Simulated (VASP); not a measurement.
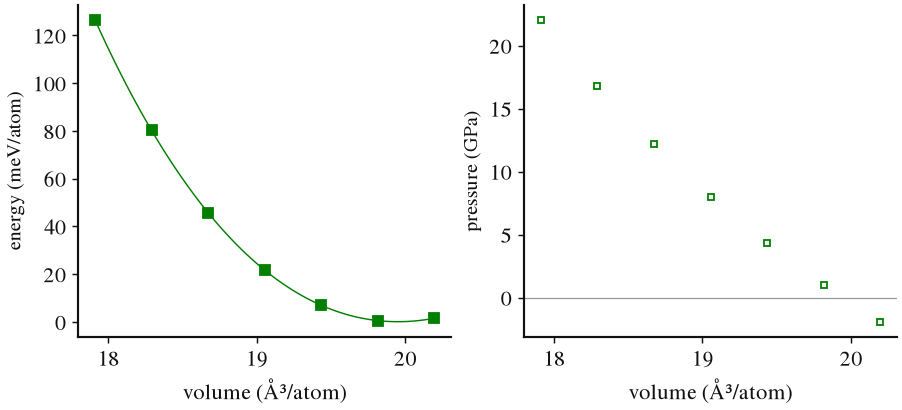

Plotted: energy and pressure against volume for SnIr, space group P6_3/mmc (No. 194).

Cell as given: a = 3.980 Å, b = 3.980 Å, c = 5.556 Å, α = 90.00°, β = 90.00°, γ = 120.00°; 4 atoms.

How it was computed, with VASP 6.6.1: plane-wave DFT, no spin polarisation; energies at scaled volumes of the given cell, shape and fractions fixed, counted from the fit's minimum, third-order Birch-Murnaghan fit. Level: PBE.

k mesh 8×8×5; occupations Fermi–Dirac; smearing width 0.05 eV; potentials VASP PAW PBE potentials, recommended; wave cutoff 520 eV.

**How stiff is the solid, and where is its volume at rest?**

A third-order Birch–Murnaghan fit gives V0 = 19.95 Å³/atom, B0 = 156 GPa and B′ = 5.0.

**Read off the course of the pressure.**

It falls from 22.03 GPa at volume 17.91 Å³/atom to −1.92 GPa at 20.20 Å³/atom, and changes sign near 19.95 Å³/atom.

Caveats: the atomic fractions, and in a volume scan the shape, are frozen while scaling, which makes layered, chain and framework solids too stiff.

The computed values:

```tsv
volume (Å³/atom)	energy (meV/atom)	pressure (GPa)
17.91	126	22.03
18.29	80	16.81
18.67	46	12.16
19.05	22	8.01
19.44	7	4.31
19.82	0	1.01
20.20	1	-1.92
```

Wall times with 4 atoms in the input: PBE single point, 47 s; PBE equation of state (7 runs), 41 s to 5.5 min each. They ran on one MPI rank of AMD EPYC 9R45 (Zen 5). Launch command: `mpirun -np 1 vasp_std > vasp.out`. This isn't a like-for-like benchmark. The hosts were shared with other jobs.
